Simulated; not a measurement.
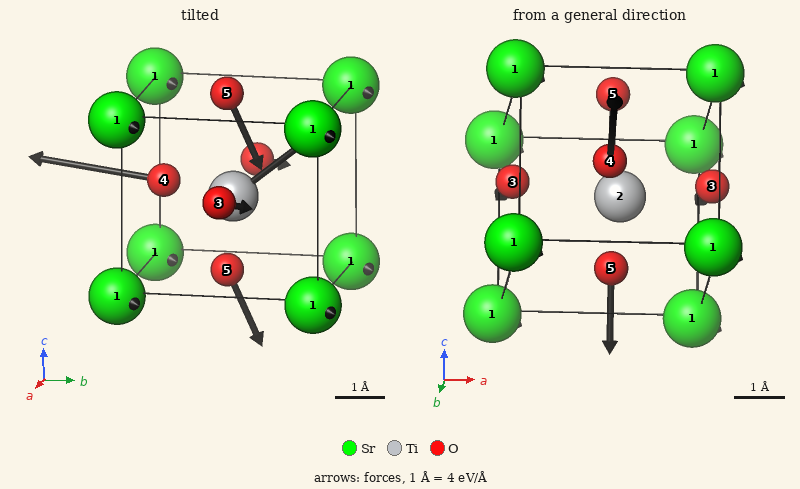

We look at a spheres-only model of the crystal slightly off an axis and from a general direction. The edges of the simulation cell are marked. The arrows are the computed forces on the atoms.

System: SrTiO3. The calculation: DFT PBEsol, scalar-relativistic, plane waves, PAW, with an energy cutoff of 420 eV, an 8×8×8 k-point grid, Gaussian smearing of 0.05 eV, no spin polarisation.

**Is the structure at rest?**

No. The atoms still feel forces of up to about 10 eV/Å, far above a usual threshold of 0.01 to 0.03 eV/Å.

**Where is the maximum force, and how large is it?**

O4, about 10 eV/Å.

Its origin is a structure as deposited in the Crystallography Open Database. The cell was then strained or its atoms displaced on purpose. It was run through an electronic-structure code as a DFT input.

Timing: the PBEsol single point behind this (5 atoms in its input) needed 64 s on one thread of Arm Neoverse V1, with a peak memory of 0.61 GiB. The host was shared with other jobs. The program was a development build.
